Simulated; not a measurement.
**Co: density, localisation and related maps**

Input

```
crystal:
  lattice:
    - [2.4705617809, 0.0, 0.0]
    - [-1.2352808905, 2.1395692639, 0.0]
    - [0.0, 0.0, 8.0882338]
  atoms:
    - { symbol: Co, position: [0.6666666667, 0.3333333333, 0.75], spin: 2.0 }
    - { symbol: Co, position: [0.0, 0.0, 0.5], spin: 2.0 }
    - { symbol: Co, position: [0.3333333333, 0.6666666667, 0.25], spin: 2.0 }
    - { symbol: Co, position: [0.0, 0.0, 0.0], spin: 2.0 }
hamiltonian:
  xc: rpbe
  pseudopotentials: { kind: paw }
magnetization:
  spin_polarized: true
kpoints:
  mp_grid: { grid: [12, 12, 4] }
  band_path:
    path:
      - [[0.0, 0.0, 0.0], [0.5, 0.0, 0.0], [0.3333333333, 0.3333333333, 0.0], [0.0, 0.0, 0.0], [0.0, 0.0, 0.5], [0.5, 0.0, 0.5], [0.3333333333, 0.3333333333, 0.5], [0.0, 0.0, 0.5]]
      - [[0.5, 0.0, 0.5], [0.5, 0.0, 0.0]]
      - [[0.3333333333, 0.3333333333, 0.0], [0.3333333333, 0.3333333333, 0.5]]
    npoints: 14
scf:
  occupations: { method: fermi_dirac, width: 0.05 }
  n_extra_bands: 10
output:
  forces: true
  stress: true
  eigenvalues: true
  fatbands: false
  write_density: true
  write_potential: true
  elf: true
  volumetric_format: npy
```

Run with:

```sh
dft run input.yaml --threads 2 --pin off --max-ram 5120MiB --backend cpu --events-out ev --progress --plain --runs-dir out
```

Below, planes, directions and counts refer to the conventional cell (a = 2.47 Å, b = 2.47 Å, c = 8.09 Å, α = 90.00°, β = 90.00°, γ = 120.00°).

Space group P6₃/mmc; a cell that goes back to a database of computed crystals (as listed there, or changed since), not necessarily the ambient phase; computed pressure about 11 GPa in this cell; spin-polarised.

Method: Kohn-Sham DFT of a periodic cell, RPBE, built-in PAW.

In a PAW calculation such maps are meaningful between the atoms, not at the nuclei.

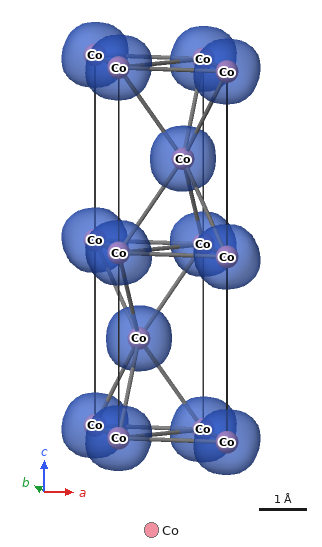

Figure 1. Isosurfaces of the spin density at +0.2 (blue) and −0.2 e/Å³ (red), seen slightly off an axis. Sticks mark near contacts.

Describe the spin distribution.

Answer. The largest spin moments sit on Co: +1.7 μB (×4) in one cell of 4 atoms: parallel moments (a ferromagnetic arrangement) in this solution. The cell of the calculation (4 atoms) carries 6.7 μB of net spin moment. Only one sign reaches the isovalue.

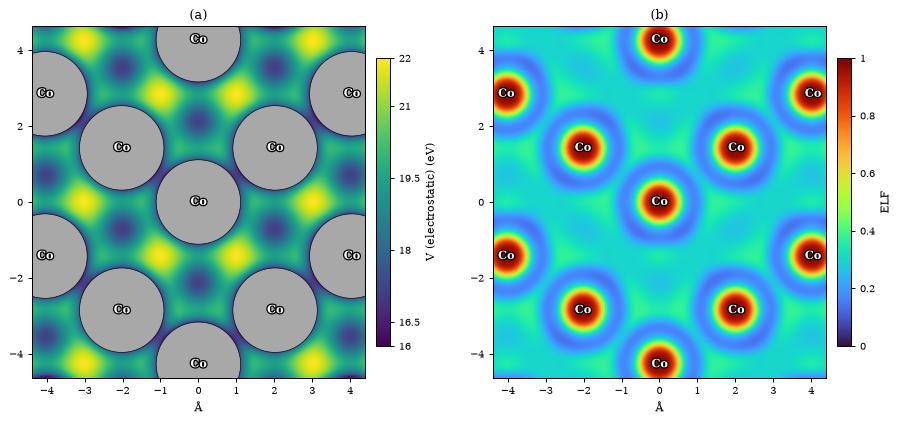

Figure 2. (a) electrostatic potential energy of an electron; (b) electron localisation function on the (110) plane of the conventional cell. Grey discs cover the atomic cores in the potential map.

Read the bonding off the picture.

Answer. Atoms in the plane: Co.
Co–Co (2.47 Å): the ELF is about 0.25 at the midpoint (no localised pair shows between them).
The features right at Co lie inside the PAW spheres, where the map follows smoothed inner orbitals and isn't to be read closely.
Outside the cores the potential energy rises away from the atoms and is highest about 1.7 Å from the nearest atoms; its zero is arbitrary.

Does the calculation make it a metal, or give it a gap?

Answer. It is metallic or semimetallic at this level of theory: no gap opens.

Time and hardware: the RPBE band structure behind this (4 atoms in its input) took 19 s of wall time on 2 threads of Arm Neoverse V1, with a peak memory of 0.5 GiB. The host was shared with other jobs. The program was a development build.
